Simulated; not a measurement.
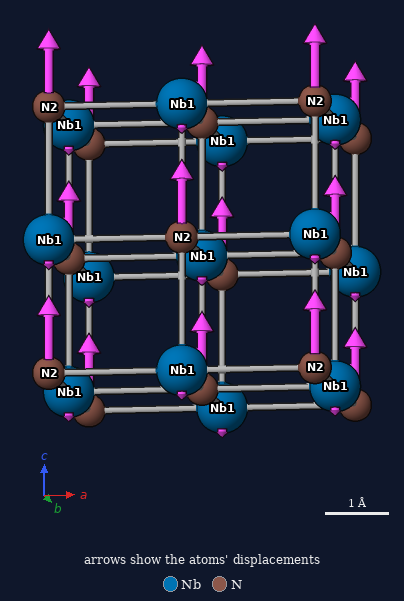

The lowest optical mode of a crystal of NbN relaxed at 4 GPa, space group Fm-3m (No. 225), at the zone centre. The pink arrows give the relative displacements of the atoms. Style: ball-and-stick. Shown: the conventional cell (4 times the calculation's cell), from a free direction. Lengths and directions refer to the drawn axes.

Method: DFT LDA, scalar-relativistic, plane waves, PAW.

Input
```yaml
crystal:
  lattice:
    - [0.0, 2.1704425953, 2.1704425953]
    - [2.1704425953, 0.0, 2.1704425953]
    - [2.1704425953, 2.1704425953, 0.0]
  atoms:
    - { symbol: Nb, position: [0.5, 0.5, 0.5] }
    - { symbol: "N", position: [0.0, 0.0, 0.0] }
basis:
  ecutwfc: 420
kpoints:
  mp_grid: { grid: [16, 16, 16] }
hamiltonian:
  xc: lda
scf:
  occupations: { method: fermi_dirac, width: 0.15 }
output:
  eigenvalues: true
phonons:
  method: dfpt
  eigenvectors: true
```

Command:
```bash
dft run input.yaml --threads 1 --pin off --max-ram 3072MiB --backend cpu --events-out ev --progress --plain --runs-dir out
```

The frequencies depend somewhat on the k-mesh and the smearing.

Q: Is the structure stable against all modes at this point?

A: Yes: this softest mode has a real frequency, and so have all others here. That speaks for this wave vector alone: the rest of the zone wasn't checked in this run. This is the T₁u mode (triply degenerate; one member of the set is drawn) at 435 cm⁻¹, the only optical level, infrared-active by symmetry. The N sublattice moves against the Nb sublattice, along c; it stretches the shortest N–Nb bonds (2.17 Å); the kinetic energy is shared as N 87 %, Nb 13 %. The crystal is a metal, so free carriers screen the infrared response.

The LDA phonon run behind this took 15 s (wall time) on one thread of AMD EPYC 9R45 (Zen 5), with a peak memory of 0.64 GiB. The host was shared with other jobs. The program was a development build.
